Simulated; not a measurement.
## Electronic structure of TaS2 in real space

Input file:

```
crystal:
  lattice:
    - [3.35, 0.0, 0.0]
    - [-1.675, 2.9011851027, 0.0]
    - [0.0, 0.0, 5.86]
  atoms:
    - { symbol: Ta, position: [0.0, 0.0, 0.0] }
    - { symbol: S, position: [0.6666666667, 0.3333333333, 0.75] }
    - { symbol: S, position: [0.3333333333, 0.6666666667, 0.25] }
hamiltonian:
  xc: lda
  pseudopotentials: { kind: paw }
kpoints:
  mp_grid: { grid: [9, 9, 5] }
scf:
  occupations: { method: fermi_dirac, width: 0.05 }
output:
  forces: true
  stress: true
  eigenvalues: true
  write_density: true
  write_potential: true
  elf: true
  volumetric_format: npy
```

Run with:

```sh
dft run input.yaml --threads 2 --pin off --max-ram 5632MiB --backend cpu --events-out ev --progress --plain --runs-dir out
```

Below, planes, directions and counts refer to the conventional cell (a = 3.35 Å, b = 3.35 Å, c = 5.86 Å, α = 90.00°, β = 90.00°, γ = 120.00°).

Space group P-3m1; not relaxed (largest force 0.8 eV/Å).

All numbers below come from an electronic-structure code, Kohn-Sham DFT of a periodic cell, LDA, built-in PAW.

Core electrons are frozen (PAW), and the valence fields are smoothed inside the atomic spheres.

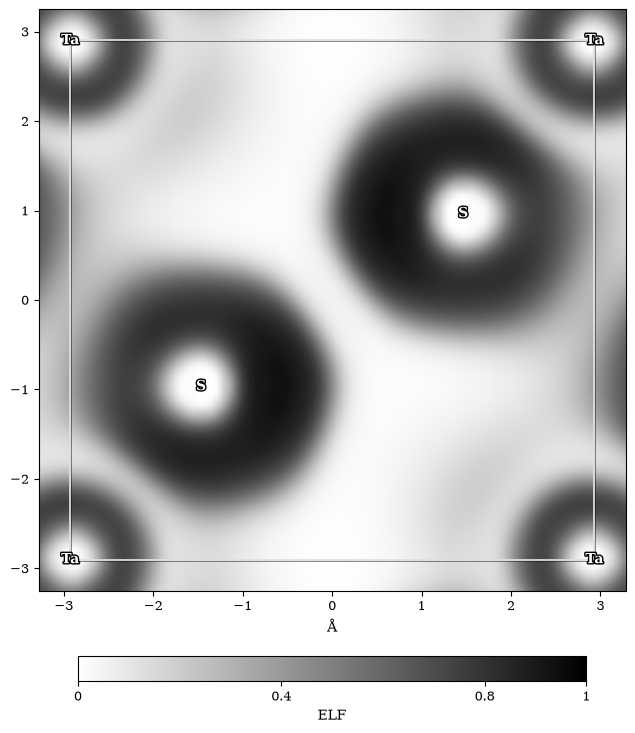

Figure 1. Electron localisation function on the (110) plane of the conventional cell.

### Read the bonding off the picture.

The plane passes through Ta and S nuclei.
Ta–S (2.43 Å): the ELF peaks at about 0.85 in the valence shell of S, 0.8 Å from its nucleus, and is about 0.40 at the midpoint.
The features right at Ta lie inside the PAW spheres, where the map follows smoothed inner orbitals and isn't to be read closely.

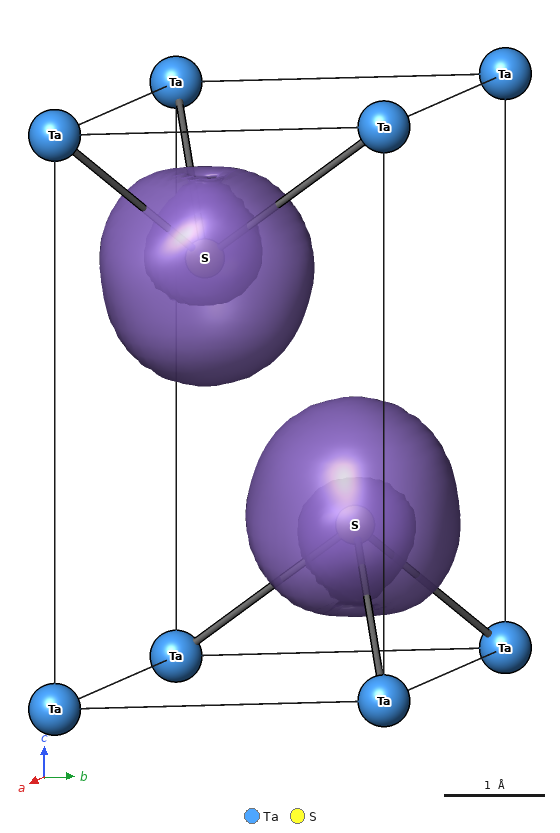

Figure 2. Isosurface of the electron localisation function at 0.75 (purple), seen slightly off an axis. Only the valence region is drawn (cores and ρ < 0.01 e/Å³ removed). Sticks mark near contacts.

### Identify the bonds, lone pairs and shells in this picture.

The surface consists of two regions wrapped around S (the valence shell of each), counted in one cell of 3 atoms. Regions shared between cells count once.

### Does the calculation give a band gap?

It has no gap at the Fermi level in this calculation; for some compounds with open d or f shells that is a failure of the functional, or of the magnetic order tried, and not a property.
